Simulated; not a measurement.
# Al₂O₃: 5 runs along one coordinate

System: Al₂O₃ (P-6m2, 5 atoms in the cell).
Method: DFT LDA, scalar-relativistic, plane waves, PAW, no spin polarisation.

The 5 runs differ only in the geometry, by a strain of the cell at fixed fractional positions. Against run 3, the strain is εzz = η. The structure derives from a Materials Project entry.

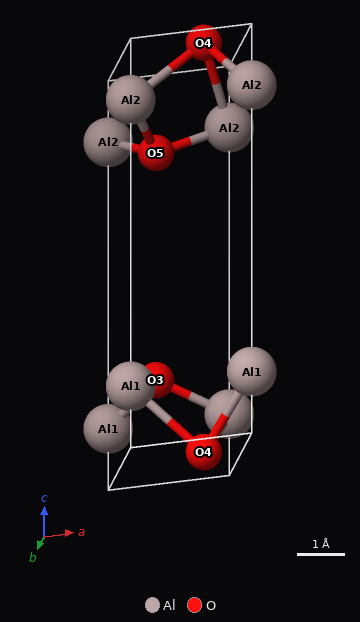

Figure 1. The structure of run 3 (ball-and-stick view of the cell of the calculation, seen at an oblique angle; atoms are numbered from 1 in the order of the input).

**Input of run 3**
```yaml
crystal:
  lattice:
    - [2.7689519504, 0.0, 0.0]
    - [-1.3844759752, 2.3979827309, 0.0]
    - [0.0, 0.0, 9.33675446]
  atoms:
    - { symbol: Al, position: [0.0, 0.0, 0.14999233] }
    - { symbol: Al, position: [0.0, 0.0, 0.85000767] }
    - { symbol: O, position: [0.3333333333, 0.6666666667, 0.22231692] }
    - { symbol: O, position: [0.6666666667, 0.3333333333, 0.0] }
    - { symbol: O, position: [0.3333333333, 0.6666666667, 0.77768308] }
basis:
  ecutwfc: 420
kpoints:
  mp_grid: { grid: [9, 9, 4] }
hamiltonian:
  xc: lda
scf:
  occupations: { method: gaussian, width: 0.05 }
output:
  forces: true
  stress: true
  eigenvalues: true
```

Command:
```bash
dft run input.yaml --threads 1 --pin off --max-ram 1228MiB --backend cpu --events-out ev --progress --plain --runs-dir out
```

Lattice vectors (Å) and fractional positions of run 3:
```
   2.768952    0.000000    0.000000
  -1.384476    2.397983    0.000000
   0.000000    0.000000    9.336754
Al  0.000000  0.000000  0.149992
Al  0.000000  0.000000  0.850008
O   0.333333  0.666667  0.222317
O   0.666667  0.333333  0.000000
O   0.333333  0.666667  0.777683
```

Run 2 differs from it as follows:
```diff
-    - [0.0, 0.0, 9.33675446]
+    - [0.0, 0.0, 8.9632842816]
```

**Results, with one run withheld**

```csv
run,strain parameter η (%),"free energy per atom, from the lowest run given (meV)",pressure (GPa),gap on the mesh (eV)
1,−8.0000,53.32,19.88,5.72
2,−4.0000,?,?,?
3,0.0000,0.00,7.92,5.86
4,4.0000,20.16,3.47,5.56
5,8.0000,65.92,−0.18,4.93
```

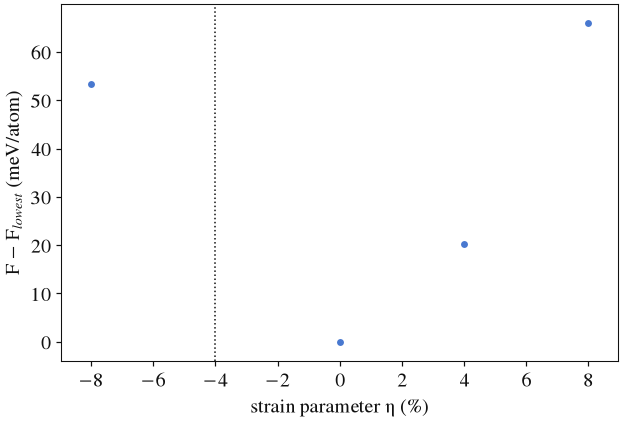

Figure 2. Free energy per atom of the runs given; the dotted line marks run 2.

Fit the runs given and predict run 2.

A quadratic polynomial in the coordinate, fitted to the 4 runs given, misses them by at most 1.22 meV per atom. With x = η − 1.0000, it reads F = 2.6639 + 2.665 x + 0.9196 x² (meV per atom). At run 2 it gives 12.33 meV per atom, and the run itself gives 9.47. The fit has its minimum at η = −0.4490 %. The gap on the mesh lies between 4.93 eV (run 5) and 5.86 eV (run 3); run 2 has 5.84 eV. These are gaps of this functional on this mesh, which can miss the band edges; they aren't the measured gap.

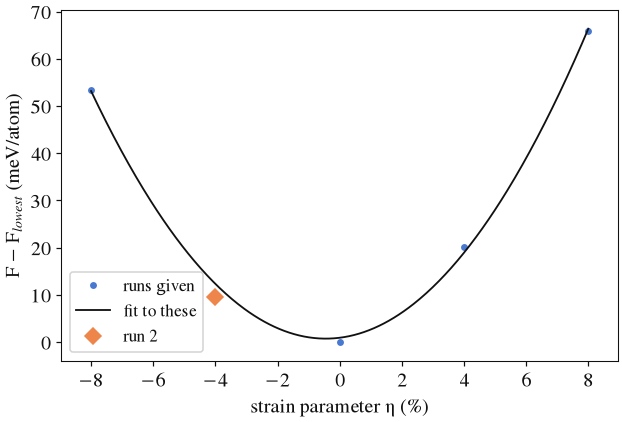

Figure 3. The fit and the withheld run.

**Output, shortened to warnings, some set-up lines, iterations and results (run 2)**
```
Basis set: ecut = 420 eV, 1157 PW (Γ)
Symmetry: 12 space group operations
k-points: 36 of 324 (time reversal used)
Initial density: superposition of atomic densities (neutral atoms: chi_scale 0, normalization atom), corrected by the library's trained network
[...]
SCF iter   1: F=—  HF=-2698.418497 eV  |F-HF|=—  |Δ(HF+E_count)|=         —  Δρ=1.45e-2  dr2=1.15e-1  ethr=1.77e-3  ⟨swp⟩=8.5  Hψ=4432  notcnv=0
SCF iter   2: F=—  HF=-2698.388695 eV  |F-HF|=—  |Δ(HF+E_count)|=   2.98e-2  Δρ=6.80e-3  dr2=1.50e-2  ethr=4.80e-4  ⟨swp⟩=3.6  Hψ=1653  notcnv=0  defer=36
SCF iter   3: F=—  HF=-2698.384465 eV  |F-HF|=—  |Δ(HF+E_count)|=   4.23e-3  Δρ=1.66e-3  dr2=8.92e-4  ethr=6.24e-5  ⟨swp⟩=2.6  Hψ=1156  notcnv=0
SCF iter   4: F=—  HF=-2698.384574 eV  |F-HF|=—  |Δ(HF+E_count)|=   1.10e-4  Δρ=9.22e-4  dr2=3.98e-4  ethr=3.72e-6  ⟨swp⟩=3.4  Hψ=1336  notcnv=0
SCF iter   5: F=—  HF=-2698.384508 eV  |F-HF|=—  |Δ(HF+E_count)|=   6.66e-5  Δρ=1.21e-4  dr2=4.67e-6  ethr=1.66e-6  ⟨swp⟩=2.4  Hψ=972  notcnv=0
SCF iter   6: F=—  HF=-2698.384509 eV  |F-HF|=—  |Δ(HF+E_count)|=   1.17e-6  Δρ=4.07e-5  dr2=5.82e-7  ethr=1.95e-8  ⟨swp⟩=3.1  Hψ=1196  notcnv=0
SCF iter   7: F=-2698.384509 eV  HF=-2698.384509 eV  |F-HF|=3.77e-9  |Δ(HF+E_count)|=   4.03e-7  Δρ=1.06e-5  dr2=3.66e-8  ethr=4.17e-10  ⟨swp⟩=9.2  Hψ=3341  notcnv=0
SCF 1 converged in 7 iterations: F = -2698.384509 eV  dr2 = 3.66e-8
SCF converged after 7 iterations
Free energy (F): -2698.384509 eV
Harris-Foulkes:  -2698.384509 eV  (|F-HF|=3.77e-9)
Internal energy: -2698.384509 eV  (E = F + TS)
E sigma→0 (E₀):  -2698.384509 eV
Fermi energy:    5.483130 eV
--- Per-component energies (eV) ---
  E_band       = -91.401841
  E_kinetic    = 594.238305
  E_local      = -2593.296426  (includes V_loc(G=0)·N_el)
  E_nonlocal   = 172.031027
  E_hartree    = 1102.716278
  E_xc         = -303.169575
  E_vxc        = -347.236231  (∫ρ·V_xc dr)
  E_paw        = -1331.893085  (= ΣΔE_a)
  E_vpaw       = -122.585497  (= ΣTr[D̂ρ^β])
  E_aug_tail   = 0.007683  (compensation charges beyond the density's cutoff)
  E_ewald      = -339.420913
  E_core_change = 0.402198  (= ΣΔE_core)
  E_smearing   = -0.000000  (= −TS)
  E_closure    = -0.000000  (closes the sum)
  Σ components = -2698.384509   (vs F -2698.384509, Δ=0.00e0)
--- Forces (eV/Å), atoms counted from 1 ---
  atom   1  Al     0.00000000    -0.00000000    -0.45515997
  atom   2  Al     0.00000000    -0.00000000     0.45515997
  atom   3  O      0.00000000     0.00000000     1.09080875
  atom   4  O      0.00000000     0.00000000     0.00000000
  atom   5  O      0.00000000     0.00000000    -1.09080875
  max |Σ_I F_I| component: 7.40e-17 eV/Å
--- Stress (GPa, compression-positive) ---
       15.806551       0.000000       0.000000
       -0.000000      15.806551       0.000000
        0.000000       0.000000       8.339710
  P = ⅓ Tr σ = 13.3176 GPa (133.176 kbar)
```

Timing: 5 timed runs behind this (LDA single point; inputs of 5 atoms) needed 2.4 to 3 s of wall time each (median 2.6 s), on one thread (processor not recorded). The program was a development build.
